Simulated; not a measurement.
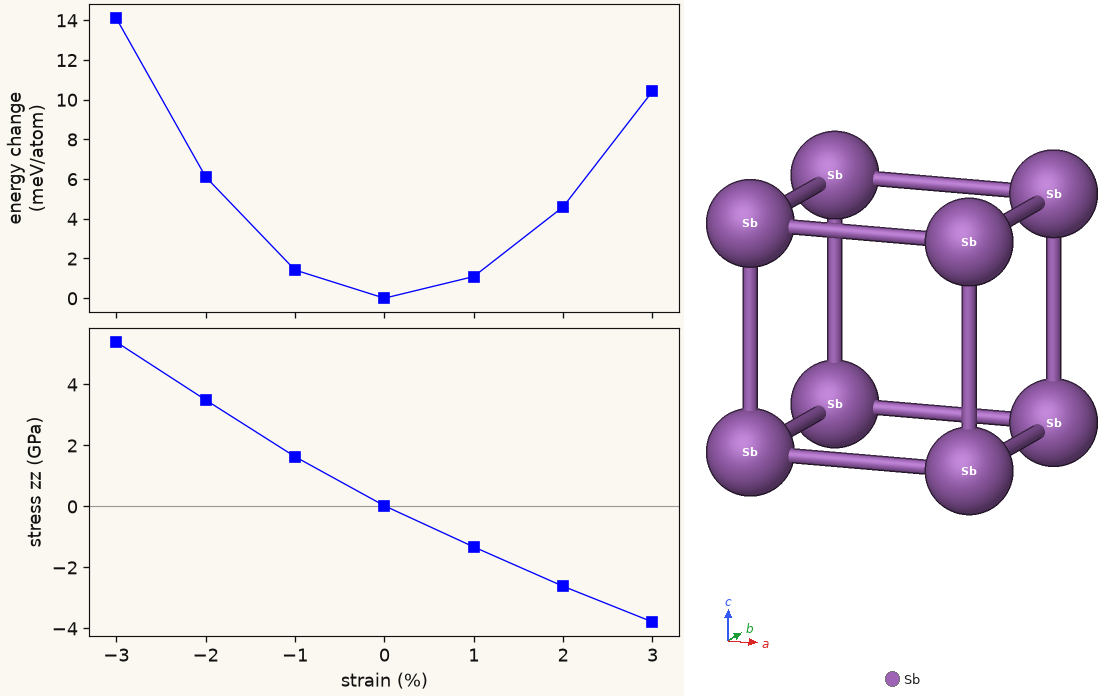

Plotted: energy change and stress zz against strain for Sb, space group Pm-3m (No. 221). The cell is drawn beside the plot.

Cell as given: a = 3.062 Å, b = 3.062 Å, c = 3.062 Å, α = 90.00°, β = 90.00°, γ = 90.00°; 1 atom.

How it was computed, with an electronic-structure code: energy, stress and cell of a relaxed crystal along a series of strains, atoms and what the cell freedom names relaxed within the symmetry; stress is positive in compression; plane waves with PAW datasets, Γ-centred k mesh; energies extrapolated to zero smearing. Level: PBEsol, no spin polarisation.

wave cutoff 420 eV; k mesh 18×18×18; occupations Gaussian; smearing width 0.1 eV; strain kind stretch along c with a and b held; cell freedom cell held, only c stretched.

### Is the given structure stable along this path?

Yes: the energy rises on both sides of the starting structure, which is therefore a minimum along this path.

### How does the stress zz vary with strain?

It falls from 5.39 GPa at strain −3 % to −3.79 GPa at 3 %, and changes sign near 0 %.

### Is there a gap?

No, the levels on the k mesh show a metal at every point.

Timing: 7 timed runs behind this (PBEsol single point) needed 3.8 to 12 s of wall time each (median 11 s), on one thread of Arm Neoverse V1 or Arm Neoverse V2. Launch command: `dft run input.yaml --threads 1 --pin off --max-ram 2560MiB --backend cpu --events-out ev --progress --plain --runs-dir out`. The hosts were shared, so the times are rough. The program was a development build.
